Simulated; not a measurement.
Geometry optimisation.

```
crystal:
  lattice:
    - [5.819614, 0.0, 0.0]
    - [0.0, 5.819614, 0.0]
    - [0.0, 0.0, 5.819614]
  atoms:
    - { symbol: Cs, position: [0.0, 0.0, 0.0] }
    - { symbol: Hg, position: [0.5, 0.5, 0.5] }
    - { symbol: Br, position: [0.0, 0.5, 0.5] }
    - { symbol: Br, position: [0.5, 0.0, 0.5] }
    - { symbol: Br, position: [0.5, 0.5, 0.0] }
  symmetry: { tolerance: 0.0003 }
kpoints:
  mp_grid: { grid: [3, 3, 3], shift: [0, 0, 0] }
magnetization:
  spin_polarized: false
scf:
  occupations: { method: tetrahedron }
  lower_state_search: light
hamiltonian:
  pseudopotentials: { kind: paw }
  xc: r2scan
basis:
  ecutwfc: 500
output:
  forces: true
  stress: true
  eigenvalues: true
relax:
  max_steps: 40
  cell: {}
```

Launched with:
```bash
dft run input.yaml --threads 1 --pin off --max-ram 2560MiB --backend cpu --events-out ev --progress --plain --runs-dir out
```

**How does the optimisation go?**

The optimisation met its thresholds at geometry 4, counting the start as the first. The energy fell by about 33 meV/atom from the first step to the last. All forces vanish by symmetry, so only the cell moves. The volume shrinks from 39.4 to 35.3 Å³ per atom (−10 %), overshooting to 34.8 at step 3.

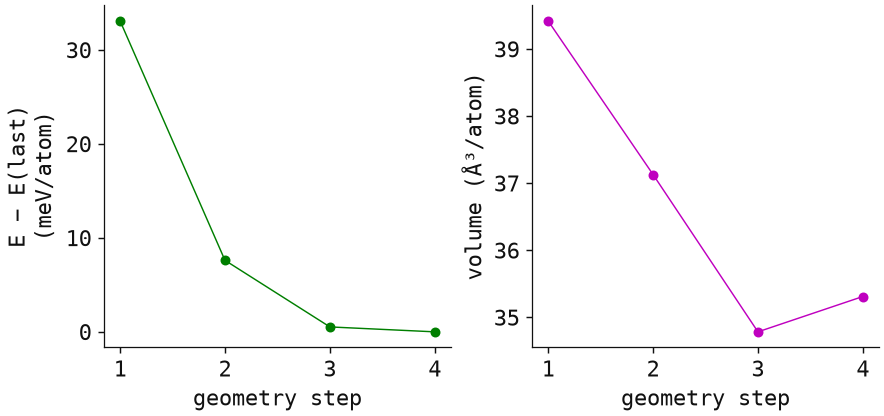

History of the run, step by step. Atoms and cell relax. A closing SCF on a freshly chosen basis isn't drawn.

Time and hardware: the calculation behind this (5 atoms in its input) took 42 s (wall time) on one thread of Arm Neoverse V1, with a peak memory of 0.78 GiB. The host was shared, and the program was a development build.
